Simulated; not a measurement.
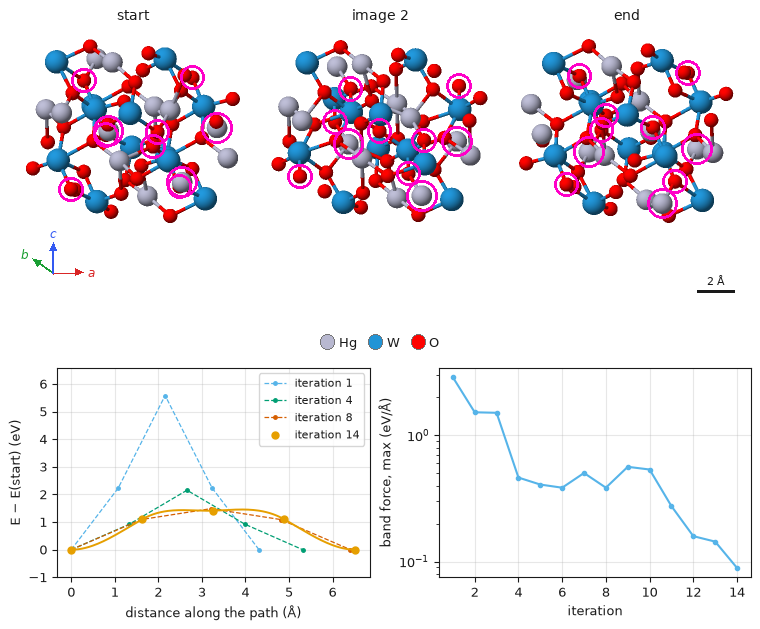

NEB run on a defect cell of composition Hg4W4O15 with an O vacancy (23 atoms in the cell). Images are numbered from 0 (start) to 4 (end). The plot follows the band through its iterations. Style: ball-and-stick. Shown: the atoms within 5.9 Å of the middle of the path, from a free direction. The atoms that move most are ringed. Bonds to atoms that aren't drawn are left out.

All numbers below come from DFT, PAW plane waves, PBE. Settings: plane-wave cutoff 420 eV; k-point mesh 3 × 3 × 2; Gaussian smearing 0.1 eV; 3 movable images; climbing image; force threshold 0.1 eV/Å; iteration limit 40.

How did the profile develop, and is the result final?

The run is converged, with reservations. The band converged in 14 iterations. The largest component of the band force went from 2.9 to 0.089 eV/Å. The climbing image converged on the top of the path. Its curvatures weren't checked. The force threshold of 0.1 eV/Å is loose, so the barrier is approximate. The first iteration put the highest image at 5.58 eV. The two ends have the same energy, and the highest point, image 2, lies 1.41 eV above the start.

Limits of the set-up: the periodic images lie only 6.0 Å apart, so the values are limited by the cell's size.

The run took 22 min on 4 threads of AMD EPYC 7R13 Processor (Zen 3), with other jobs on the host, peak memory 2.4 GiB.
